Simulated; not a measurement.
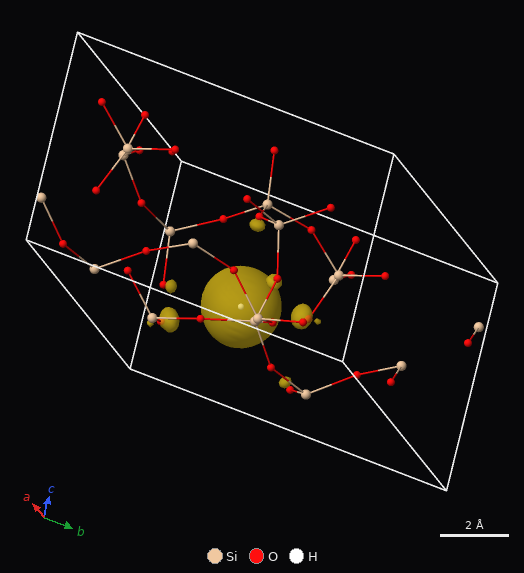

Figure 1: Si16HO32 (cell with a defect). Isosurface of the spin density (up minus down) at +0.02 e/Å³ (yellow), seen at an oblique angle. Sticks mark near contacts.

Spin-polarised.

Computed with DFT PBE, scalar-relativistic, plane waves, PAW.

In a PAW calculation such maps are meaningful between the atoms, not at the nuclei.

**Where is the spin, and how is it ordered?**

The largest spin moments sit on H: +0.8 μB in one cell of 49 atoms: a single local moment. The cell of the calculation (49 atoms) carries 1.0 μB of net spin moment.

The PBE relaxation behind this (49 atoms in its input) took 5.1 min of wall time on 4 threads of Intel Xeon Platinum 8375C (Ice Lake), with a peak memory of 2.8 GiB. The host was shared, so the time is rough. The program was a development build.
